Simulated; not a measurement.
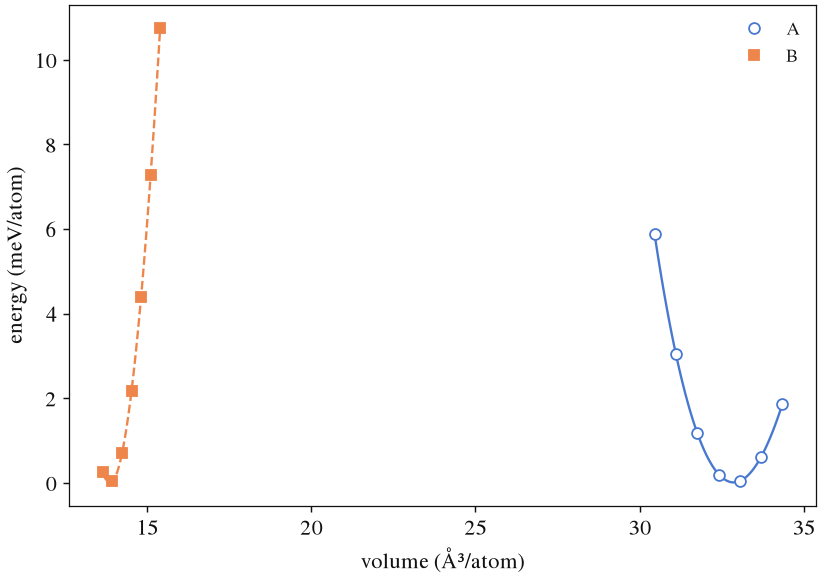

The figure compares two calculations of the energy against volume, each curve from its own zero. The first is for CsH, space group Fm-3m (No. 225).

The cell holds 2 atoms.

Method: plane-wave DFT, no spin polarisation; energies at scaled volumes of the given cell, shape and fractions fixed, counted from the fit's minimum, third-order Birch-Murnaghan fit. Level: HSE06.

- k mesh: 4×4×4
- occupations: Fermi–Dirac
- smearing width: 0.05 eV
- potentials: built-in PAW
- wave cutoff: 420 eV
- density cutoff: 1680 eV

In the second, Cs is replaced by Na on all its sites, which gives NaH in the same structure. The second calculation uses k mesh 6×6×6.

Question: Which of A and B is the second calculation, and what did the change do?

Answer: B. The equilibrium volume falls from 32.86 to 13.87 Å³/atom (−58 %) and the bulk modulus rises from 9.5 to 24.1 GPa (+154 %).

For CsH, limits of the calculation: coarse k mesh.

V0 and the bulk modulus come from third-order Birch–Murnaghan fits.

Run times: of two timed runs behind this (HSE06 equation of state; inputs of 2 atoms), the shorter needed 2.3 min of wall time and the longer 2.7 min, on 2 threads of AMD EPYC 7R13 (Zen 3). The hosts were shared, and the program was a development build.
